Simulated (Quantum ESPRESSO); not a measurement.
## Relaxation of cell and atoms, with input and output: Na (part 3 of 3)

Continued. System: Na (1 atom in the cell). Method: Kohn-Sham DFT of a periodic cell, rPW86PBE with rVV10, SSSP 1.3 efficiency PBE, no spin polarisation (Quantum ESPRESSO 7.5); cutoff 748.31 eV, 9×9×9 k-mesh, fermi-dirac of 0.1 eV. The structure derives from an entry of the Crystallography Open Database. The geometry was changed: volume scaled by 1.25.

Geometry of the input (Å; fractional positions):
```
-2.3063  2.3063  2.3063
2.3063  -2.3063  2.3063
2.3063  2.3063  -2.3063
Na 0.0000  0.0000  0.0000
```

### The program's output, continued
```
     number of k points=    35  Fermi-Dirac smearing, width (Ry)=  0.0073
                       cart. coord. in units 2pi/alat
        k(    1) = (   0.0000000   0.0000000   0.0000000), wk =   0.0027435
        k(    2) = (   0.1074891   0.1074891  -0.0000000), wk =   0.0329218
        k(    3) = (   0.2149782   0.2149782  -0.0000000), wk =   0.0329218
        k(    4) = (   0.3224673   0.3224673   0.0000000), wk =   0.0329218
        k(    5) = (   0.4299564   0.4299564  -0.0000000), wk =   0.0329218
        k(    6) = (   0.2149782   0.1074891   0.1074891), wk =   0.0658436
        k(    7) = (   0.3224673   0.2149782   0.1074891), wk =   0.1316872
        k(    8) = (   0.4299564   0.3224673   0.1074891), wk =   0.1316872
        k(    9) = (   0.5374455   0.4299564   0.1074891), wk =   0.0658436
        k(   10) = (   0.4299564   0.2149782   0.2149782), wk =   0.0658436
        k(   11) = (   0.5374455   0.3224673   0.2149782), wk =   0.1316872
        k(   12) = (   0.6449346   0.3224673   0.3224673), wk =   0.0219479
        k(   13) = (   0.2149782   0.2149782   0.2149782), wk =   0.0219479
        k(   14) = (   0.3224673   0.3224673   0.2149782), wk =   0.0658436
        k(   15) = (   0.4299564   0.4299564   0.2149782), wk =   0.0658436
        k(   16) = (   0.0000000  -0.0000000   0.2149782), wk =   0.0164609
        k(   17) = (   0.4299564   0.3224673   0.3224673), wk =   0.0658436
        k(   18) = (   0.5374455   0.4299564   0.3224673), wk =   0.0658436
        k(   19) = (   0.0000000  -0.1074891   0.3224673), wk =   0.0658436
        k(   20) = (   0.0000000  -0.2149782   0.4299564), wk =   0.0658436
        k(   21) = (   0.1074891  -0.1074891   0.4299564), wk =   0.0658436
        k(   22) = (   0.0000000  -0.3224673   0.5374455), wk =   0.0658436
        k(   23) = (   0.1074891  -0.2149782   0.5374455), wk =   0.1316872
        k(   24) = (  -0.8599128  -0.3224673  -0.3224673), wk =   0.0658436
        k(   25) = (  -0.7524237  -0.2149782  -0.3224673), wk =   0.0658436
        k(   26) = (   0.4299564   0.4299564   0.4299564), wk =   0.0219479
        k(   27) = (   0.0000000  -0.0000000   0.4299564), wk =   0.0164609
        k(   28) = (   0.0000000  -0.1074891   0.5374455), wk =   0.0658436
        k(   29) = (   0.0000000  -0.2149782   0.6449346), wk =   0.0658436
        k(   30) = (   0.1074891  -0.1074891   0.6449346), wk =   0.0658436
        k(   31) = (  -0.8599128  -0.2149782  -0.2149782), wk =   0.0658436
        k(   32) = (   0.0000000  -0.0000000   0.6449346), wk =   0.0164609
        k(   33) = (   0.0000000  -0.1074891   0.7524237), wk =   0.0658436
        k(   34) = (  -0.8599128  -0.1074891  -0.1074891), wk =   0.0219479
        k(   35) = (   0.0000000  -0.0000000   0.8599128), wk =   0.0164609

     Dense  grid:    37071 G-vectors     FFT dimensions: (  45,  45,  45)

     Smooth grid:    13067 G-vectors     FFT dimensions: (  32,  32,  32)

     Initial potential from superposition of free atoms

     starting charge       8.9937, renormalised to       9.0000
     Starting wfcs are    5 atomic +    5 random wfcs

     Self-consistent Calculation

     iteration #  1     ecut=    55.00 Ry     beta= 0.50
     Davidson diagonalization with overlap
     c_bands:  3 eigenvalues not converged
     c_bands:  1 eigenvalues not converged
     c_bands:  1 eigenvalues not converged
     c_bands:  2 eigenvalues not converged
     c_bands:  1 eigenvalues not converged
     ethr =  1.00E-06,  avg # of iterations = 15.8

     total energy              =     -95.46901735 Ry
     estimated scf accuracy    <       0.00075347 Ry

     iteration #  2     ecut=    55.00 Ry     beta= 0.50
     Davidson diagonalization with overlap
     ethr =  8.37E-06,  avg # of iterations =  1.9

     total energy              =     -95.46992126 Ry
     estimated scf accuracy    <       0.00015275 Ry

     iteration #  3     ecut=    55.00 Ry     beta= 0.50
     Davidson diagonalization with overlap
     ethr =  1.70E-06,  avg # of iterations =  2.1

     total energy              =     -95.46998185 Ry
     estimated scf accuracy    <       0.00001669 Ry

     iteration #  4     ecut=    55.00 Ry     beta= 0.50
     Davidson diagonalization with overlap
     ethr =  1.85E-07,  avg # of iterations =  1.6

     total energy              =     -95.46997593 Ry
     estimated scf accuracy    <       0.00000024 Ry

     iteration #  5     ecut=    55.00 Ry     beta= 0.50
     Davidson diagonalization with overlap
     ethr =  2.72E-09,  avg # of iterations =  2.0

     total energy              =     -95.46997298 Ry
     estimated scf accuracy    <       0.00000002 Ry

     iteration #  6     ecut=    55.00 Ry     beta= 0.50
     Davidson diagonalization with overlap
     ethr =  2.70E-10,  avg # of iterations =  2.0

     total energy              =     -95.46997214 Ry
     estimated scf accuracy    <          6.3E-10 Ry

     iteration #  7     ecut=    55.00 Ry     beta= 0.50
     Davidson diagonalization with overlap
     ethr =  6.98E-12,  avg # of iterations =  2.6

     total energy              =     -95.46997192 Ry
     estimated scf accuracy    <          1.7E-10 Ry

     iteration #  8     ecut=    55.00 Ry     beta= 0.50
     Davidson diagonalization with overlap
     ethr =  1.87E-12,  avg # of iterations =  2.0

     total energy              =     -95.46997187 Ry
     estimated scf accuracy    <          1.1E-11 Ry

     iteration #  9     ecut=    55.00 Ry     beta= 0.50
     Davidson diagonalization with overlap
     ethr =  1.19E-13,  avg # of iterations =  2.0

     End of self-consistent calculation

          k = 0.0000 0.0000 0.0000 (  1601 PWs)   bands (ev):

   -51.2755 -23.2072 -23.2072 -23.2072  -1.6628  13.7922  13.7922  13.7923
    14.8411  14.8411

          k = 0.1075 0.1075-0.0000 (  1619 PWs)   bands (ev):

   -51.2752 -23.2123 -23.2089 -23.2072  -1.4373  11.5317  12.7304  13.1026
    13.6368  14.1642

          k = 0.2150 0.2150-0.0000 (  1625 PWs)   bands (ev):

   -51.2744 -23.2251 -23.2132 -23.2072  -0.7671   8.6217  11.5056  12.1980
    12.5009  13.5292

          k = 0.3225 0.3225 0.0000 (  1627 PWs)   bands (ev):

   -51.2736 -23.2395 -23.2181 -23.2072   0.3310   6.0171  10.6585  11.5608
    11.7420  12.8522

          k = 0.4300 0.4300-0.0000 (  1635 PWs)   bands (ev):

   -51.2730 -23.2489 -23.2212 -23.2072   1.8234   3.7728  10.2310  11.2397
    11.3639  12.4565

          k = 0.2150 0.1075 0.1075 (  1624 PWs)   bands (ev):

   -51.2747 -23.2211 -23.2108 -23.2085  -0.9895   9.9216  10.4866  12.2320
    13.5953  14.3969

          k = 0.3225 0.2150 0.1075 (  1632 PWs)   bands (ev):

   -51.2738 -23.2337 -23.2159 -23.2089  -0.1055   7.3918   9.2887  11.3427
    12.9990  14.6012

          k = 0.4300 0.3225 0.1075 (  1638 PWs)   bands (ev):

   -51.2731 -23.2443 -23.2210 -23.2090   1.1922   4.9916   8.6648  10.7799
    12.4607  14.4253

          k = 0.5374 0.4300 0.1075 (  1631 PWs)   bands (ev):

   -51.2728 -23.2484 -23.2231 -23.2091   2.6731   3.1402   8.4585  10.5887
    12.2718  14.2815

          k = 0.4300 0.2150 0.2150 (  1635 PWs)   bands (ev):

   -51.2732 -23.2407 -23.2215 -23.2110   0.9784   6.2727   7.0609  10.5699
    13.6353  14.5994

          k = 0.5374 0.3225 0.2150 (  1638 PWs)   bands (ev):

   -51.2727 -23.2434 -23.2276 -23.2117   2.4467   4.3575   6.3562  10.1717
    13.6082  15.4901

          k = 0.6449 0.3225 0.3225 (  1652 PWs)   bands (ev):

   -51.2726 -23.2367 -23.2367 -23.2126   3.8640   3.8640   4.8565   9.9670
    14.8720  14.8720

          k = 0.2150 0.2150 0.2150 (  1628 PWs)   bands (ev):

   -51.2741 -23.2317 -23.2112 -23.2112  -0.3251   8.6966   8.6966  10.1125
    15.6089  15.6089

          k = 0.3225 0.3225 0.2150 (  1631 PWs)   bands (ev):

   -51.2734 -23.2403 -23.2178 -23.2116   0.7635   6.3514   7.8809   9.0943
    15.3325  15.7654

          k = 0.4300 0.4300 0.2150 (  1632 PWs)   bands (ev):

   -51.2729 -23.2444 -23.2234 -23.2119   2.2398   4.1726   7.4736   8.6435
    14.9634  15.5806

          k = 0.0000-0.0000 0.2150 (  1605 PWs)   bands (ev):

   -51.2749 -23.2136 -23.2107 -23.2107  -1.2129  11.4304  11.4304  11.6971
    13.3301  14.2254

          k = 0.4300 0.3225 0.3225 (  1632 PWs)   bands (ev):

   -51.2729 -23.2411 -23.2231 -23.2152   2.0361   5.4646   6.1202   8.1160
    16.4518  17.0427

          k = 0.5374 0.4300 0.3225 (  1634 PWs)   bands (ev):

   -51.2728 -23.2387 -23.2286 -23.2160   3.4653   3.9303   5.6918   7.8599
    16.5467  17.9014

          k = 0.0000-0.1075 0.3225 (  1634 PWs)   bands (ev):

   -51.2741 -23.2249 -23.2150 -23.2113  -0.5456   8.7789  10.2863  11.1548
    13.0196  13.7672

          k = 0.0000-0.2150 0.4300 (  1643 PWs)   bands (ev):

   -51.2733 -23.2386 -23.2199 -23.2111   0.5478   6.2094   9.5131  10.4851
    13.1019  13.6498

          k = 0.1075-0.1075 0.4300 (  1638 PWs)   bands (ev):

   -51.2734 -23.2339 -23.2201 -23.2138   0.3310   7.4908   8.2443  11.1749
    12.3862  13.4309

          k = 0.0000-0.3225 0.5374 (  1636 PWs)   bands (ev):

   -51.2727 -23.2475 -23.2232 -23.2109   2.0330   3.9803   9.1246  10.0978
    12.7496  13.9090

          k = 0.1075-0.2150 0.5374 (  1650 PWs)   bands (ev):

   -51.2727 -23.2425 -23.2256 -23.2141   1.6174   5.3705   7.3718  11.0009
    12.7685  13.1784

          k =-0.8599-0.3225-0.3225 (  1640 PWs)   bands (ev):

   -51.2724 -23.2459 -23.2279 -23.2140   3.0693   3.5689   7.1468  10.8532
    12.6570  14.0612

          k =-0.7524-0.2150-0.3225 (  1646 PWs)   bands (ev):

   -51.2723 -23.2417 -23.2337 -23.2150   3.0570   4.6644   5.4877  12.0079
    12.4540  12.8523

          k = 0.4300 0.4300 0.4300 (  1625 PWs)   bands (ev):

   -51.2728 -23.2351 -23.2242 -23.2242   3.4503   5.0619   5.0619   6.5721
    19.0331  19.0333

          k = 0.0000-0.0000 0.4300 (  1633 PWs)   bands (ev):

   -51.2734 -23.2265 -23.2195 -23.2195   0.1132   9.0939   9.1545   9.1545
    11.1759  15.5219

          k = 0.0000-0.1075 0.5374 (  1647 PWs)   bands (ev):

   -51.2727 -23.2364 -23.2247 -23.2207   1.1931   6.7589   8.3957   9.0649
    11.0927  15.3843

          k = 0.0000-0.2150 0.6449 (  1644 PWs)   bands (ev):

   -51.2721 -23.2441 -23.2280 -23.2202   2.6566   4.5913   8.0164   8.7625
    12.1155  14.1748

          k = 0.1075-0.1075 0.6449 (  1641 PWs)   bands (ev):

   -51.2720 -23.2404 -23.2311 -23.2226   2.4568   5.8709   6.6596   9.5488
    10.6911  13.9730

          k =-0.8599-0.2150-0.2150 (  1638 PWs)   bands (ev):

   -51.2718 -23.2420 -23.2344 -23.2225   3.8648   4.3641   6.1990   9.7134
    11.1929  12.7586

          k = 0.0000-0.0000 0.6449 (  1629 PWs)   bands (ev):

   -51.2719 -23.2354 -23.2301 -23.2301   2.2506   7.3545   7.6460   7.6460
     9.3815  13.7957

          k = 0.0000-0.1075 0.7524 (  1638 PWs)   bands (ev):

   -51.2714 -23.2403 -23.2336 -23.2306   3.6795   5.5521   7.2716   7.7614
     9.5721  11.9362

          k =-0.8599-0.1075-0.1075 (  1641 PWs)   bands (ev):

   -51.2712 -23.2385 -23.2385 -23.2315   5.0628   5.0628   6.0749   8.7406
     8.7406  10.9236

          k = 0.0000-0.0000 0.8599 (  1650 PWs)   bands (ev):

   -51.2710 -23.2380 -23.2372 -23.2372   5.0588   6.4842   6.8998   6.8998
     7.8625  10.2232

     the Fermi energy is     1.7430 ev

!    total energy              =     -95.46997185 Ry
     estimated scf accuracy    <          3.1E-13 Ry
     smearing contrib. (-TS)   =      -0.00093393 Ry
     internal energy E=F+TS    =     -95.46903792 Ry

     The total energy is F=E-TS. E is the sum of the following terms:
     one-electron contribution =     -87.44698712 Ry
     hartree contribution      =      44.19526714 Ry
     xc contribution           =     -14.44075939 Ry
     ewald contribution        =     -37.77655855 Ry

     convergence has been achieved in   9 iterations

     Forces acting on atoms (cartesian axes, Ry/au):

     atom    1 type  1   force =     0.00000000    0.00000000    0.00000000

     Total force =     0.000000     Total SCF correction =     0.000000

     Computing stress (Cartesian axis) and pressure

          total   stress  (Ry/bohr**3)                   (kbar)     P=        0.23
   0.00000159  -0.00000000   0.00000000            0.23       -0.00        0.00
  -0.00000000   0.00000159  -0.00000000           -0.00        0.23       -0.00
   0.00000000   0.00000000   0.00000159            0.00        0.00        0.23

=------------------------------------------------------------------------------=
   JOB DONE.
=------------------------------------------------------------------------------=
```

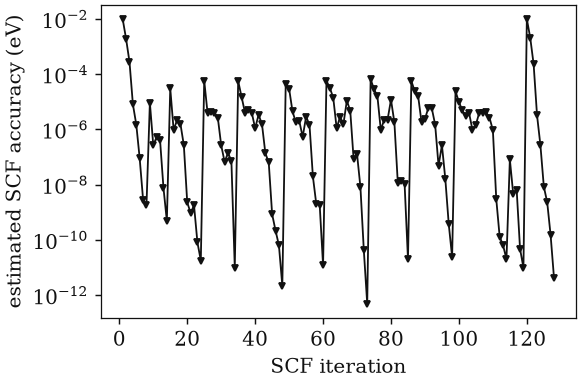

Fig. 1: Convergence of the self-consistent field: estimated SCF accuracy against the iteration. The field takes 128 iterations in all.

### Key numbers

| quantity | value |
| --- | --- |
| outcome | converged |
| space group (tolerance 0.01 Å) | Im-3m (229) |
| electrons treated | 9 |
| free energy | −1298.9351 eV |
| Fermi energy | 1.743 eV |
| gap on the k-point mesh | none (metallic) |
| pressure | 0.02 GPa |
| final volume | 35.20 Å³ |
| largest force (length of the vector) at the end | under 0.001 eV/Å |
| final cell | a = 3.576 Å, b = 3.576 Å, c = 3.576 Å, α = 109.47°, β = 109.47°, γ = 109.47° |
| hardware | 1 thread of INTEL XEON PLATINUM @ 2.10GHz (Emerald Rapids), 24 GiB of memory available, shared host |
| wall time | 2.5 min |
| peak memory | 0.19 GiB |

Settings noted for this run: startingwfc set to atomic. Further notes kept with the run: potentials made for another functional. Points of doubt noted for this run: potentials made for another functional.
